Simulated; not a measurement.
Input file:

```
crystal:
  lattice:
    - [-4.6706711528, -2.6966132474, -4.9836450158]
    - [0.0, 5.3932264948, -4.9836450158]
    - [4.6706711528, -2.6966132474, -4.9836450158]
  atoms:
    - { symbol: Al, position: [0.2781038139, 0.9447704806, 0.2781038139], spin: 0.2 }
    - { symbol: Al, position: [0.2781038139, 0.2781038139, 0.9447704806] }
    - { symbol: Al, position: [0.9447704806, 0.9447704806, 0.6114371472] }
    - { symbol: Al, position: [0.2781038139, 0.6114371472, 0.6114371472] }
    - { symbol: Al, position: [0.9447704806, 0.2781038139, 0.2781038139] }
    - { symbol: Al, position: [0.6114371472, 0.9447704806, 0.9447704806] }
    - { symbol: Al, position: [0.9447704806, 0.6114371472, 0.9447704806] }
    - { symbol: Al, position: [0.6114371472, 0.2781038139, 0.6114371472] }
    - { symbol: Al, position: [0.6114371472, 0.6114371472, 0.2781038139] }
    - { symbol: Al, position: [0.2225482584, 0.889214925, 0.889214925], spin: 0.2 }
    - { symbol: Al, position: [0.2225482584, 0.2225482584, 0.5558815917] }
    - { symbol: Al, position: [0.889214925, 0.889214925, 0.2225482584], spin: 0.2 }
    - { symbol: Al, position: [0.2225482584, 0.5558815917, 0.2225482584], spin: 0.2 }
    - { symbol: Al, position: [0.889214925, 0.2225482584, 0.889214925] }
    - { symbol: Al, position: [0.5558815917, 0.889214925, 0.5558815917] }
    - { symbol: Al, position: [0.889214925, 0.5558815917, 0.5558815917] }
    - { symbol: Al, position: [0.5558815917, 0.2225482584, 0.2225482584] }
    - { symbol: Al, position: [0.5558815917, 0.5558815917, 0.889214925] }
    - { symbol: Se, position: [0.150785075, 0.8174517416, 0.150785075], spin: 0.2 }
    - { symbol: "N", position: [0.150785075, 0.150785075, 0.8174517416] }
    - { symbol: "N", position: [0.8174517416, 0.8174517416, 0.4841184083] }
    - { symbol: "N", position: [0.150785075, 0.4841184083, 0.4841184083] }
    - { symbol: "N", position: [0.8174517416, 0.150785075, 0.150785075] }
    - { symbol: "N", position: [0.4841184083, 0.8174517416, 0.8174517416] }
    - { symbol: "N", position: [0.8174517416, 0.4841184083, 0.8174517416] }
    - { symbol: "N", position: [0.4841184083, 0.150785075, 0.4841184083] }
    - { symbol: "N", position: [0.4841184083, 0.4841184083, 0.150785075] }
    - { symbol: "N", position: [0.4285628528, 0.0952295194, 0.0952295194] }
    - { symbol: "N", position: [0.4285628528, 0.4285628528, 0.7618961861] }
    - { symbol: "N", position: [0.0952295194, 0.0952295194, 0.4285628528] }
    - { symbol: "N", position: [0.4285628528, 0.7618961861, 0.4285628528] }
    - { symbol: "N", position: [0.0952295194, 0.4285628528, 0.0952295194] }
    - { symbol: "N", position: [0.7618961861, 0.0952295194, 0.7618961861] }
    - { symbol: "N", position: [0.0952295194, 0.7618961861, 0.7618961861] }
    - { symbol: "N", position: [0.7618961861, 0.4285628528, 0.4285628528] }
    - { symbol: "N", position: [0.7618961861, 0.7618961861, 0.0952295194] }
  host:
    lattice:
      - [3.1137807686, 0.0, 0.0]
      - [-1.5568903843, 2.6966132474, 0.0]
      - [0.0, 0.0, 4.9836450158]
    atoms:
      - { symbol: Al, position: [0.6666666667, 0.3333333333, 0.4990218916] }
      - { symbol: Al, position: [0.3333333333, 0.6666666667, 0.9990218916] }
      - { symbol: "N", position: [0.6666666667, 0.3333333333, 0.8809781084] }
      - { symbol: "N", position: [0.3333333333, 0.6666666667, 0.3809781084] }
basis:
  ecutwfc: 420
  xc_grid: 2
kpoints:
  mp_grid: { grid: [2, 2, 2], shift: [0.5, 0.5, 0.5] }
hamiltonian:
  xc: pbesol
scf:
  occupations: { method: gaussian, width: 0.02 }
  lower_state_search: "off"
output:
  forces: true
  stress: false
  eigenvalues: true
  populations: true
  charged_corrections:
    defect_position: [0.15078507, 0.81745174, 0.15078507]
    epsilon: [[8.2039, 0.0, 0.0], [0.0, 8.2039, 0.0], [0.0, 0.0, 9.7608]]
  write_density: true
  write_potential: true
  elf: true
  volumetric_format: npy
magnetization:
  spin_polarized: true
relax:
  adjacent_minimum: "off"
  f_tol: 0.03
  max_steps: 40
```

Command:

```sh
dft run input.yaml --threads 8 --pin off --max-ram 16384MiB --backend cpu --events-out ev --progress --plain --runs-dir out
```

The fields are those of the run's last geometry, not of the input's.

Spin-polarised.

Computed with DFT PBEsol, scalar-relativistic, plane waves, PAW.

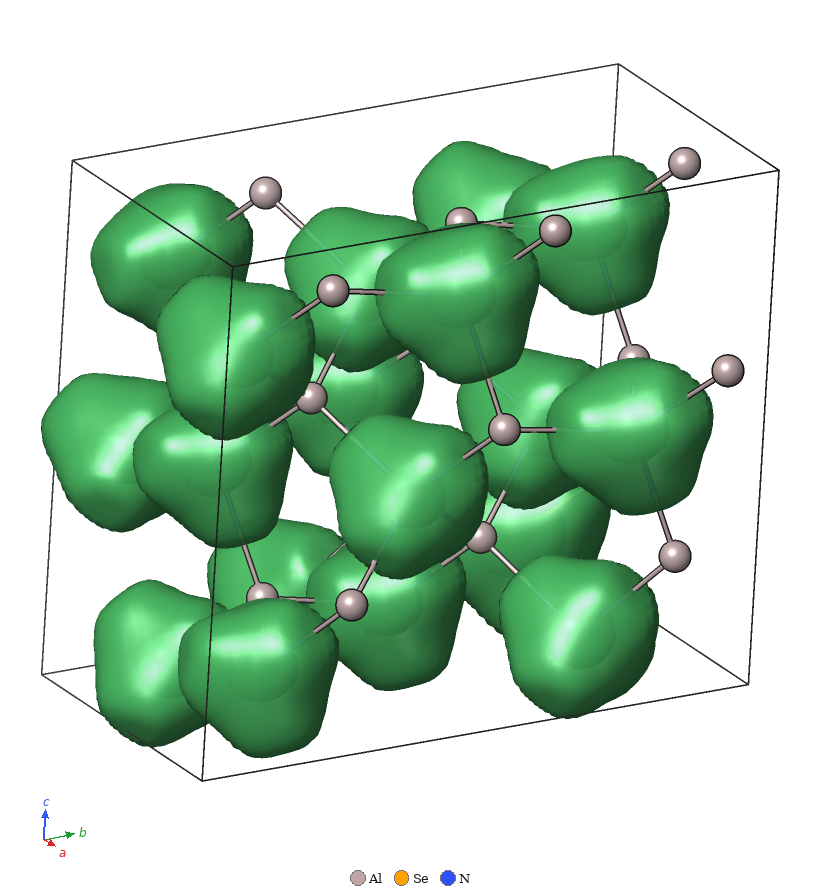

Al$_{18}$SeN$_{17}$ (cell with a defect). Isosurface of the ELF at 0.7 (green), seen slightly off an axis. Core shells and regions of very low density are left out. Sticks mark near contacts.

In a PAW calculation such maps are meaningful between the atoms, not at the nuclei.

Describe the localisation domains.

At this value the surface marks out 17 regions on N in which the atom's valence shell and bonds are merged and one region on Se in which the atom's valence shell and bonds are merged, counted in one cell of 36 atoms. Regions shared between cells count once. Along the contacts the grid gives the following. Al–N (1.85 Å): the ELF peaks at about 0.85 in the valence shell of N, 0.7 Å from its nucleus, and is about 0.85 at the midpoint. Al–Se (2.28 Å): the ELF peaks at about 0.90 between the atoms (a shared but strongly polarised pair).

Time and hardware: the PBEsol relaxation behind this (36 atoms in its input) took 44 s of wall time on 8 threads of Arm Neoverse V1, with a peak memory of 1.1 GiB. The machine was shared with other jobs. The program was a development build.
